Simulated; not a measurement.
## Geometry relaxation of C₈O (part 2 of 2)

The same run, continued: C₈O (slab, 9 atoms in the cell); DFT PBE+D3(BJ), scalar-relativistic, plane waves, PAW, no spin polarisation; cutoff 420 eV, 12×12×1 k-mesh, Gaussian smearing of 0.1 eV. The structure derives from a Materials Project entry. The input holds or restrains some coordinates. It belongs to a series of runs on one base structure; here: O put at a bridge C-C site.

Geometry of the input (Å; fractional positions):
```
2.4655  0.0000  0.0000
-1.2328  2.1341  0.0000
0.0000  0.0000  29.1985
C  0.0833  0.1666  0.2911
C  0.4167  0.8334  0.2911
C  0.5833  0.1666  0.4075
C  0.9167  0.8334  0.4075
C  0.0833  0.1666  0.5240
C  0.4167  0.8334  0.5240
C  0.5833  0.1666  0.6404
C  0.9167  0.8334  0.6404
O  0.7500  1.0000  0.6829
```

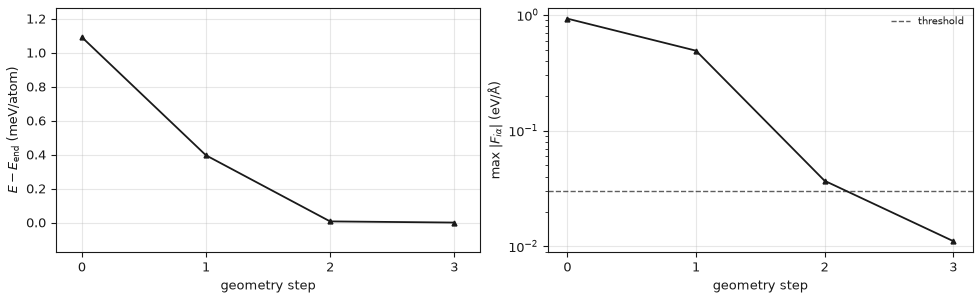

*Progress of the restrained relaxation, step by step (the first geometry is step 0 here and step 1 in the log).*

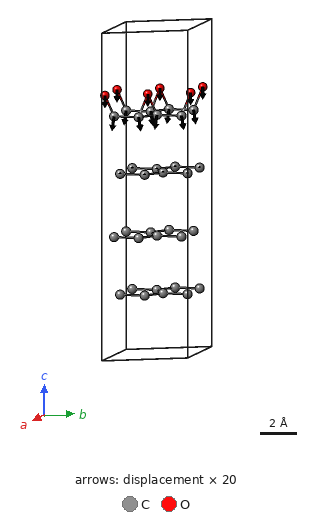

*The starting structure with the displacements as black arrows, magnified 20 times (ball-and-stick view of the 2 × 2 repeat of the cell, with the vacuum cut short, seen slightly off an axis).*

The largest moves, 0.042 Å, are those of C7 and C8. By element the largest moves are C 0.042 Å, O 0.037 Å. The cell doesn't change. Distances before and after: C7–C8 1.423 → 1.406 Å. Over 3 geometry steps the energy falls by 1.1 meV per atom. The largest force component goes from 0.93 to 0.011 eV/Å. (Atoms are counted from 1 in the order of the input.)

```
WARN: The output density's exchange-correlation potential varies sharply where the density is thin. Do not read a vacuum level from v_tot or v_xc, or from such a field of the output density. On a cell that repeats whose density bears no net charge and no dipole along the vacuum's axis use v_es (v_loc + v_h of the components); under efield.dipole_correction with no amplitude use v_es + v_field, which holds any external_charges[].barrier, or the levels of the report's work_function block, which leave it out; under a non-zero efield.amplitude the vacuum is tilted and has no level; on a cell that repeats and bears such a dipole with no correction it is tilted too, and efield.dipole_correction with no amplitude gives each side of its ramp a level where efield: is served; in a cell that repeats whose density bears a net charge (total_charge, or a fill off its count) it is curved and has none; of a slab under crystal.periodic whose density bears no net charge use v_es, which has a level on each side, short of where the two are joined; of another it falls or rises all the way out and has none; of a slab beside external_charges read slab_vacuum_level instead, which it has where they leave it neutral. The grid or the basis barely resolves most such structure, and the values can differ between equally converged runs; as a rule a tighter scf.convergence.dr2_threshold does not remove it. Where the density itself ripples (under the LDA too) a higher basis.ecutwfc lessens it. The files hold the spikes' plane waves up to the density's cutoff. Files: v_tot_of_output_density and the like, and their columns of v_z.tsv (output.write_potential); v_xc_of_output_density and the like, and their columns of v_comp_z.tsv (output.write_potential_components). Measured: with its Gaussian average of σ = 0.25 Å subtracted twice, the exchange-correlation potential is over 0.1 eV at 14 of the grid points where the equally averaged density (valence and model cores) is under 1e-3 e/Å³, and 0.115 eV at the most among them, at an averaged density of 4.7e-8 e/Å³. The input density's (outcome.potential() and, of a run that writes arrays, v_tot and v_xc) is over 0.1 eV, so measured, at 106 points of its own thin density, 0.128 eV at the most. See output.write_potential in the manual, Limitations
SCF converged after 8 iterations
Free energy (F): -2572.370203 eV
Harris-Foulkes:  -2572.370203 eV  (|F-HF|=3.20e-8)
Internal energy: -2572.367141 eV  (E = F + TS)
E sigma→0 (E₀):  -2572.368672 eV
Entropy (-TS):   -0.003062 eV (-0.340 meV/atom)
Fermi energy:    0.667457 eV
Dipole field:    D = -0.101092 V/Å  (p = -0.085833 e·Å, saw-weighted, corrected)
Work function:   Φ+ = 7.2408 eV   Φ− = 4.2890 eV
Levels:          The Fermi level and band energies are counted from a zero that moves with the ramp; work functions are not
--- Per-component energies (eV) ---
  E_band       = -335.586515
  E_kinetic    = 913.483679
  E_local      = -32796.738292  (includes V_loc(G=0)·N_el)
  E_nonlocal   = 267.696307
  E_hartree    = 15971.069442
  E_xc         = -460.380928
  E_vxc        = -573.124717  (∫ρ·V_xc dr)
  E_paw        = -953.029997  (= ΣΔE_a)
  E_vpaw       = -90.465774  (= ΣTr[D̂ρ^β])
  E_aug_tail   = 0.002435  (compensation charges beyond the density's cutoff)
  E_efield     = 0.004339  (sawtooth field / dipole correction)
  E_vefield    = 1.420265  (∫n·V_field dr)
  E_ewald      = 14486.694078
  E_disp       = -1.168203  (pairwise vdW)
  E_smearing   = -0.003062  (= −TS)
  E_closure    = 0.000000  (closes the sum)
  Σ components = -2572.370203   (vs F -2572.370203, Δ=0.00e0)
--- Forces (eV/Å), atoms counted from 1 ---
  atom   1  C     -0.00008504    -0.02754948     0.00148052
  atom   2  C      0.00008504     0.02754948     0.00148052
  atom   3  C     -0.00014776     0.02138325     0.00042759
  atom   4  C      0.00014776    -0.02138325     0.00042759
  atom   5  C     -0.00016863     0.00080905    -0.00030444
  atom   6  C      0.00016863    -0.00080905    -0.00030444
  atom   7  C     -0.00387894     0.00239407     0.00393320
  atom   8  C      0.00387894    -0.00239407     0.00393320
  atom   9  O      0.00000000     0.00000000    -0.01109727
  max |Σ_I F_I| component: 2.35e-5 eV/Å
--- Band table (eV; the first three rows and the last of 74) ---
  k-point 0: bands = ["-24.8811", "-19.0952", "-18.9187", "-18.7855", "-15.5785", "-7.7262", "-7.3017", "-6.9569", "-6.3464", "-4.5618", "-3.2270", "-2.7584", "-2.5667", "-2.5592", "-2.3999", "-2.3912", "-2.3491", "-2.3440", "-0.6794", "4.1812", "4.3870", "5.6001", "6.1775", "7.4053", "7.7233", "8.3693", "8.6414", "8.7945"]
  k-point 1: bands = ["-24.7513", "-18.9305", "-18.7542", "-18.6222", "-15.4651", "-7.5484", "-7.2396", "-6.8466", "-6.1702", "-5.0842", "-3.9314", "-3.2183", "-3.0439", "-2.9954", "-2.9007", "-2.7399", "-2.6887", "-2.5216", "-0.5671", "4.3391", "4.5436", "5.8097", "6.3595", "7.5999", "7.9331", "8.6390", "8.8543", "8.9072"]
  k-point 2: bands = ["-24.3739", "-18.4382", "-18.2626", "-18.1338", "-15.1458", "-7.7750", "-6.9175", "-6.4105", "-5.9483", "-5.5636", "-4.8594", "-4.7668", "-4.6863", "-4.6326", "-3.6984", "-3.5360", "-3.4840", "-2.6334", "-0.6756", "4.7053", "5.1569", "6.4382", "6.9406", "8.1917", "8.5359", "8.7424", "8.9261", "8.9699"]
  k-point 73: bands = ["-21.8687", "-15.4911", "-13.8221", "-13.6481", "-13.5954", "-12.7826", "-12.6059", "-12.5557", "-10.9532", "-7.6775", "-7.0865", "-5.9538", "-5.7833", "-5.7351", "-3.0224", "-1.9206", "-1.7892", "-1.7007", "0.5872", "2.0309", "2.3723", "2.4092", "3.6843", "6.2925", "7.8463", "8.0282", "8.0832", "11.0657"]
--- Relaxed structure (4 steps of the walk, 4 accepted, 0 SCFs on fresh bases) ---
  F+E_penalty+E_count = -2572.37020297 eV   max|allowed force component| = 1.110e-2 eV/Å
  atoms:
    - { symbol: C, position: [0.08331017934999999, 0.16662035869999997, 0.29111067469999996] }
    - { symbol: C, position: [0.41668982064999993, 0.8333796412999999, 0.29111067469999996] }
    - { symbol: C, position: [0.5833101794, 0.16662035869999997, 0.40753895739999996] }
    - { symbol: C, position: [0.9166898205999999, 0.8333796412999999, 0.40753895739999996] }
    - { symbol: C, position: [0.08339506780676102, 0.16673728434261012, 0.5241317222927254] }
    - { symbol: C, position: [0.41660493219323896, 0.8332627156573899, 0.5241317222927254] }
    - { symbol: C, position: [0.5852959650871496, 0.1646195152289199, 0.6389732352195117] }
    - { symbol: C, position: [0.9147040349128504, 0.83538048477108, 0.6389732352195117] }
    - { symbol: O, position: [0.75, 0.9999999999999999, 0.6816065203479047] }
```

### Trajectory as extended XYZ (Å, eV, eV/Å), 4 frames, from step=1 to step=4
```
9
Lattice="2.4655 0.0000 0.0000 -1.2328 2.1341 0.0000 0.0000 0.0000 29.1985" Properties=species:S:1:pos:R:3:forces:R:3 step=1 energy=-2572.36038
C     0.0000    0.3556    8.5000    0.0000  -0.0266   0.0015
C     0.0000    1.7786    8.5000    0.0000   0.0266   0.0015
C     1.2328    0.3556   11.8995   -0.0001   0.0197   0.0006
C     1.2328    1.7786   11.8995    0.0001  -0.0197   0.0006
C     0.0000    0.3556   15.2990    0.0066   0.0289   0.0060
C     0.0000    1.7786   15.2990   -0.0066  -0.0289   0.0060
C     1.2328    0.3556   18.6985    0.9306  -0.5396  -0.0508
C     1.2328    1.7786   18.6985   -0.9306   0.5396  -0.0508
O     0.6164    2.1341   19.9385    0.0000   0.0000   0.0897
9
Lattice="2.4655 0.0000 0.0000 -1.2328 2.1341 0.0000 0.0000 0.0000 29.1985" Properties=species:S:1:pos:R:3:forces:R:3 step=2 energy=-2572.36664
C     0.0000    0.3556    8.5000   -0.0001  -0.0246   0.0031
C     0.0000    1.7786    8.5000    0.0001   0.0246   0.0031
C     1.2328    0.3556   11.8995   -0.0002   0.0183   0.0068
C     1.2328    1.7786   11.8995    0.0002  -0.0183   0.0068
C     0.0000    0.3557   15.3592    0.0056   0.0132  -0.0187
C     0.0000    1.7784   15.3592   -0.0056  -0.0132  -0.0187
C     1.2363    0.3535   18.6576    0.4916  -0.2854  -0.0104
C     1.2292    1.7806   18.6576   -0.4916   0.2854  -0.0104
O     0.6164    2.1341   19.9001    0.0000   0.0000   0.0408
9
Lattice="2.4655 0.0000 0.0000 -1.2328 2.1341 0.0000 0.0000 0.0000 29.1985" Properties=species:S:1:pos:R:3:forces:R:3 step=3 energy=-2572.37014
C     0.0000    0.3556    8.5000   -0.0001  -0.0274   0.0021
C     0.0000    1.7786    8.5000    0.0001   0.0274   0.0021
C     1.2328    0.3556   11.8995   -0.0001   0.0214  -0.0011
C     1.2328    1.7786   11.8995    0.0001  -0.0214  -0.0011
C     0.0001    0.3558   15.3010   -0.0008   0.0008   0.0017
C    -0.0001    1.7783   15.3010    0.0008  -0.0008   0.0017
C     1.2404    0.3512   18.6648   -0.0369   0.0217   0.0050
C     1.2252    1.7830   18.6648    0.0369  -0.0217   0.0050
O     0.6164    2.1341   19.9099    0.0000   0.0000  -0.0170
9
Lattice="2.4655 0.0000 0.0000 -1.2328 2.1341 0.0000 0.0000 0.0000 29.1985" Properties=species:S:1:pos:R:3:forces:R:3 step=4 energy=-2572.37020
C     0.0000    0.3556    8.5000   -0.0001  -0.0275   0.0015
C     0.0000    1.7786    8.5000    0.0001   0.0275   0.0015
C     1.2328    0.3556   11.8995   -0.0001   0.0214   0.0004
C     1.2328    1.7786   11.8995    0.0001  -0.0214   0.0004
C     0.0001    0.3558   15.3039   -0.0002   0.0008  -0.0003
C    -0.0001    1.7783   15.3039    0.0002  -0.0008  -0.0003
C     1.2401    0.3513   18.6571   -0.0039   0.0024   0.0039
C     1.2254    1.7828   18.6571    0.0039  -0.0024   0.0039
O     0.6164    2.1341   19.9019    0.0000   0.0000  -0.0111
```

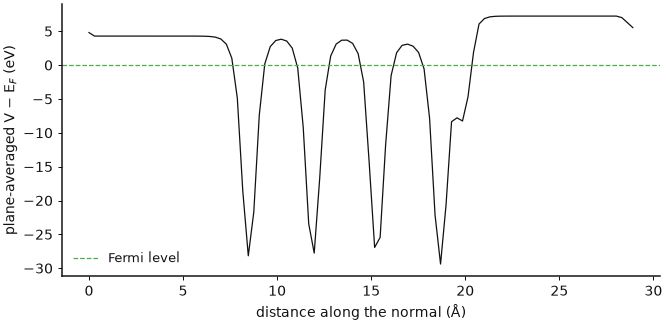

*Plane average of the electrostatic potential energy of an electron across the cell, from the Fermi level.*

The vacuum level lies 7.24 eV above the Fermi level on the upper side and 4.29 eV on the lower.

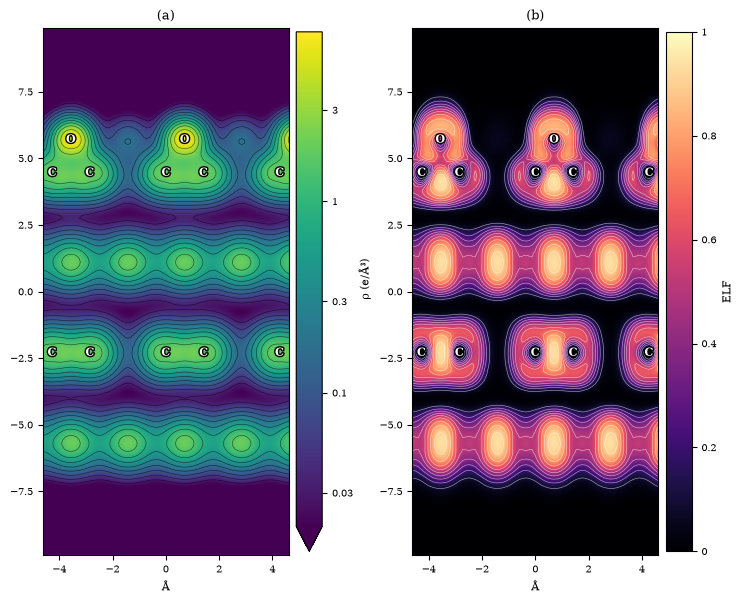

*(a) valence pseudo-density; (b) electron localisation function on the (110) plane of the calculation cell, a cut from vacuum to vacuum.*

The section cuts through C and O sites. C–C (1.41 Å): ρ at the midpoint is about 2 e/Å³; the ELF peaks at about 0.90 between the atoms, which marks a covalent bond. C–O (1.43 Å): the density is about 2 e/Å³ at the midpoint; the ELF peaks at about 0.75 between the atoms, which marks a polar covalent bond. The density dies away to nearly zero in the vacuum. In a PAW calculation such maps are meaningful between the atoms, not at the nuclei.

### Results in brief

| quantity | value |
| --- | --- |
| outcome | converged under the restraints of the input |
| electrons treated | 38 |
| free energy | −2572.3702 eV |
| work function, top face | 7.24 eV |
| work function, bottom face | 4.29 eV |
| Fermi energy | 0.667 eV |
| gap on the k-point mesh | none (metallic) |
| final volume | 153.64 Å³ |
| work function (upper face) | 7.24 eV |
| largest force (length of the vector) at the end, held atoms and coordinates included | 0.028 eV/Å |
| hardware | 2 threads of Intel Xeon @ 2.50GHz (Skylake/Cascade Lake), 32 GiB of memory available, shared host |
| wall time | 70 s (CPU time 2.3 min) |
| peak memory | 0.63 GiB |

### Notes

Warnings of the run: the exchange-correlation potential is rough where the density is thin.
